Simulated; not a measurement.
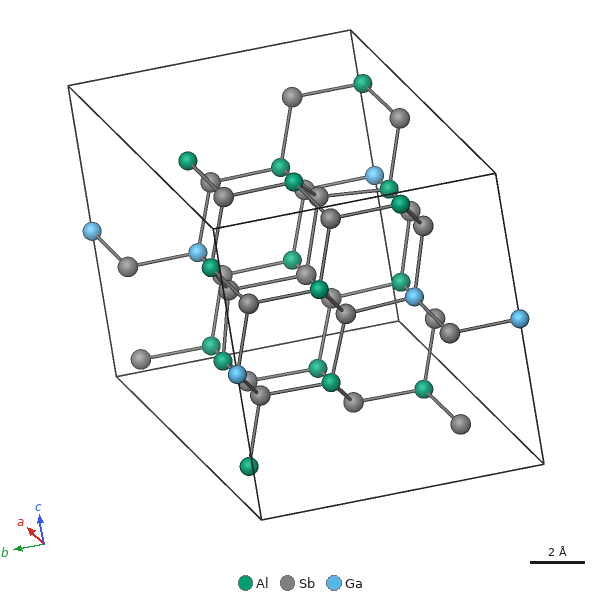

A ball-and-stick rendering, viewed from a general direction. One supercell is framed, with atoms on its boundary repeated. The host is Al4GaSb5, in a cell of 40 sites, and the cell is neutral.

> How does this supercell depart from the perfect host?

Antimony on a gallium site (an antisite). It is bonded to four Sb in a tetrahedral arrangement at about 3.0 Å.

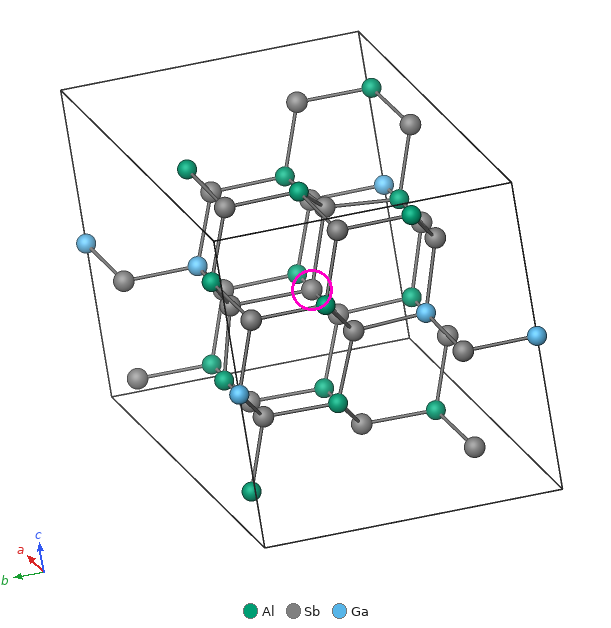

The same cell with a ring at the defect's site.

The atoms were relaxed in the host's cell with DFT PBE, scalar-relativistic, plane waves, PAW.

The PBE relaxation behind this (40 atoms in its input) took 5.5 min of wall time on 4 threads of Arm Neoverse V2, with a peak memory of 5 GiB. The machine was shared, and the program was a development build.
